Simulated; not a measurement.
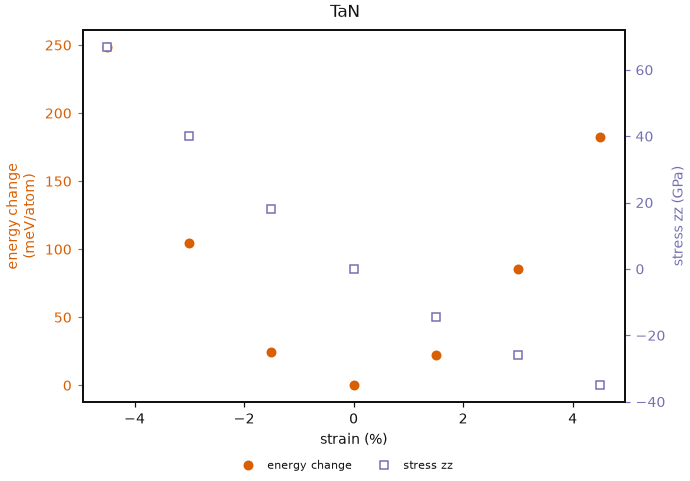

Energy change and stress zz against strain for TaN, space group Fm-3m (No. 225).

The energy rises on both sides of the starting structure, which is therefore the lowest of these points. The energy change is 249 meV/atom at strain −4.5 % and 183 meV/atom at 4.5 %; the lowest computed point is at strain 0.0 % (0 meV/atom), in a single well. The stress zz falls from 67 GPa at strain −4.5 % to −35 GPa at 4.5 %, and changes sign near 0.0 %. The solid is metallic at every point.

Calculation: energy, stress and cell of a relaxed crystal along a series of strains, atoms and what the cell freedom names relaxed within the symmetry; stress is positive in compression; plane waves with PAW datasets, Γ-centred k mesh; energies extrapolated to zero smearing. Level: PBEsol, no spin polarisation.

| setting | value |
| --- | --- |
| wave cutoff | 420 eV |
| k mesh | 16×16×12 |
| occupations | Gaussian |
| smearing width | 0.1 eV |
| strain kind | isotropic |
| cell freedom | cell held, all vectors scaled |

Starting cell:
```yaml
crystal:
  lattice:
    - [2.18784, 2.18784, 0.00000]
    - [-2.18784, 2.18784, 0.00000]
    - [0.00000, 0.00000, 4.37569]
  atoms:
    - { symbol: Ta, position: [0.50000, 0.50000, 0.00000] }
    - { symbol: Ta, position: [0.00000, 0.00000, 0.50000] }
    - { symbol: N, position: [0.00000, 0.00000, 0.00000] }
    - { symbol: N, position: [0.50000, 0.50000, 0.50000] }
```

Caveats: far from the equilibrium volume; given cell holds a small stress on this mesh.

Cost: 7 timed runs behind this (PBEsol single point; inputs of 4 atoms) took 6.8 to 11 s of wall time each (median 8.5 s), on one thread of Intel Xeon 6975P-C (Granite Rapids). Launch command: `dft run input.yaml --threads 1 --pin off --max-ram 2560MiB --backend cpu --events-out ev --progress --plain --runs-dir out`. The hosts were shared, so the times are rough. The program was a development build.
